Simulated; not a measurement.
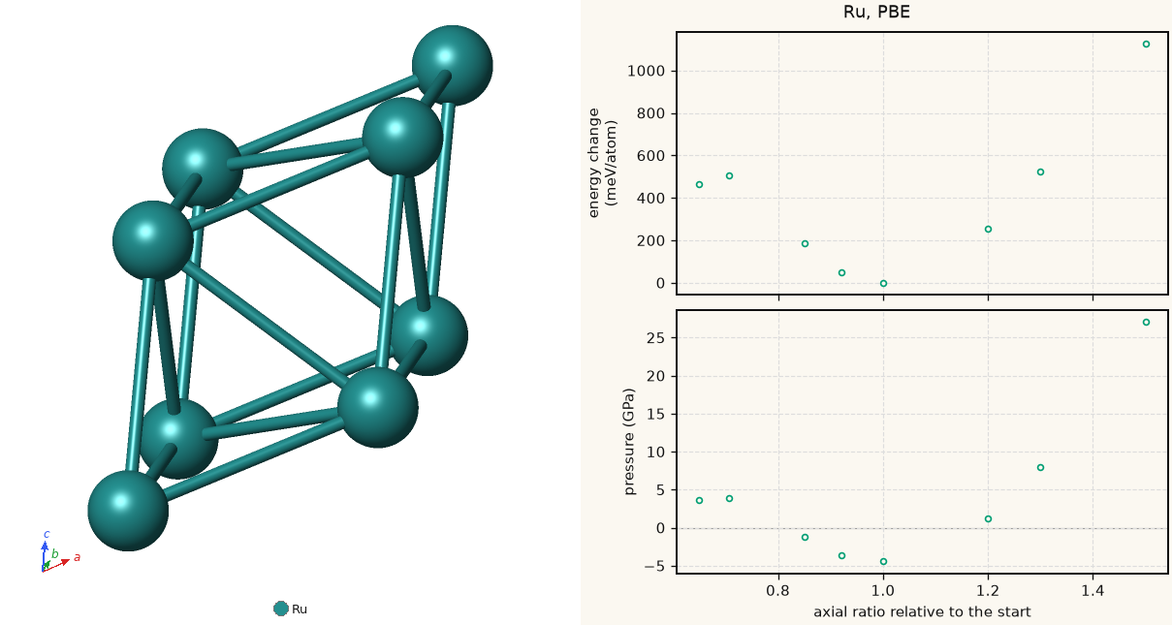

The figure shows the energy change and pressure against relative axial ratio for Ru, space group Fm-3m (No. 225). The cell is drawn beside the plot.

The given structure:
```
CELL_PARAMETERS angstrom
0.00000 1.91500 1.91500
1.91500 0.00000 1.91500
1.91500 1.91500 0.00000
ATOMIC_POSITIONS crystal
Ru 0.00000 0.00000 0.00000
```

Computed with an electronic-structure code: deformation of a crystal at fixed volume, lengths along the axis scaled against those across it, fractional coordinates fixed, by plane-wave density functional theory with PAW datasets, free energies less that of the undisturbed cell, pressure positive in compression; scalar-relativistic. Level: PBE, no spin polarisation.

- wave cutoff: 420 eV
- k mesh: 24×24×24
- occupations: Gaussian
- smearing width: 0.15 eV
- k shift: (0, 0, 0) (mesh steps)
- start: as given
- path: tetragonal
- axis direction: (0, 0, 1) (Cartesian unit vector)

The points at relative axial ratio 0.780, 0.960, 1.100 and 1.414 are left out of the plot. What values does the calculation give there?

```csv
axial ratio relative to the start,energy change (meV/atom),pressure (GPa)
0.780,386,2.1
0.960,11,-4.2
1.100,66,-3.1
1.414,864,18.0
```

Keep in mind: reference crystal is not relaxed.

Run times: 11 of the runs behind this (PBE single point) took 3.7 to 11 s of wall time each (median 10 s), on one thread (processor not recorded). The program was a development build.
